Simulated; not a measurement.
System: TaSi2.

```cif
data_structure
_symmetry_space_group_name_H-M 'P 1'
_symmetry_Int_Tables_number 1
_cell_length_a 5.0668
_cell_length_b 8.2791
_cell_length_c 6.5548
_cell_angle_alpha 90.000
_cell_angle_beta 90.000
_cell_angle_gamma 90.000
_cell_volume 274.96
loop_
_atom_site_label
_atom_site_type_symbol
_atom_site_fract_x
_atom_site_fract_y
_atom_site_fract_z
_atom_site_occupancy
Ta1 Ta 0.50000 0.00000 0.00000 1
Ta2 Ta 0.00000 0.50000 0.00000 1
Ta3 Ta 0.25000 0.25000 0.66667 1
Ta4 Ta 0.75000 0.75000 0.66667 1
Ta5 Ta 0.75000 0.25000 0.33333 1
Ta6 Ta 0.25000 0.75000 0.33333 1
Si1 Si 0.00000 0.15827 0.00000 1
Si2 Si 0.50000 0.65827 0.00000 1
Si3 Si 0.76259 0.07914 0.66667 1
Si4 Si 0.26259 0.57914 0.66667 1
Si5 Si 0.26259 0.42086 0.33333 1
Si6 Si 0.76259 0.92086 0.33333 1
Si7 Si 0.50000 0.34173 0.00000 1
Si8 Si 0.00000 0.84173 0.00000 1
Si9 Si 0.73741 0.42086 0.66667 1
Si10 Si 0.23741 0.92086 0.66667 1
Si11 Si 0.23741 0.07914 0.33333 1
Si12 Si 0.73741 0.57914 0.33333 1
```

Space group C222; changed on purpose from its base cell (strain +0.0600 x Voigt [1, 0, 0, 0, 0, 0], atoms carried along); not relaxed (largest force 0.3 eV/Å); computed pressure about −9 GPa in this cell; computed without spin polarisation.

The calculation used DFT r2SCAN, scalar-relativistic, plane waves, PAW.

### What can the converged valence pseudo-density and electron localisation function tell about the bonding?

Si–Si (2.55 Å): ρ is about 0.39 e/Å³ halfway; the ELF peaks at about 0.75 between the atoms.
Ta–Si (2.60 Å): the density is about 0.41 e/Å³ at the midpoint; the ELF peaks at about 0.80 in the valence shell of Si, 0.9 Å from its nucleus, and is about 0.45 at the midpoint.
Ta–Si (2.73 Å): ρ at the midpoint is about 0.34 e/Å³; the ELF peaks at about 0.75 in the valence shell of Si, 1.0 Å from its nucleus, and is about 0.45 at the midpoint.

### Does the calculation give a band gap?

It has no gap at the Fermi level at this level of theory.

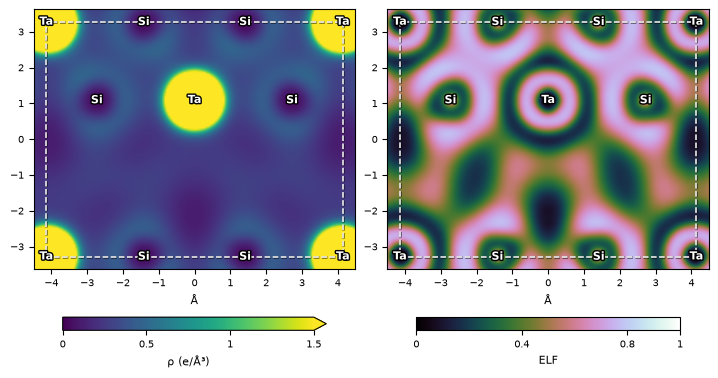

Computed valence pseudo-density and electron localisation function on the (100) plane of the conventional cell, in this order. 

The density is the valence pseudo-density of a PAW calculation; it isn't the true density close to the nuclei.

Time and hardware: the r2SCAN single point behind this (9 atoms in its input) needed 3.1 min of wall time on 2 threads of Arm Neoverse N1, with a peak memory of 1.2 GiB. The command was `dft run input.yaml --threads 2 --pin off --max-ram 5120MiB --backend cpu --events-out ev --progress --plain --runs-dir out`. The host was shared with other jobs. The program was a development build.
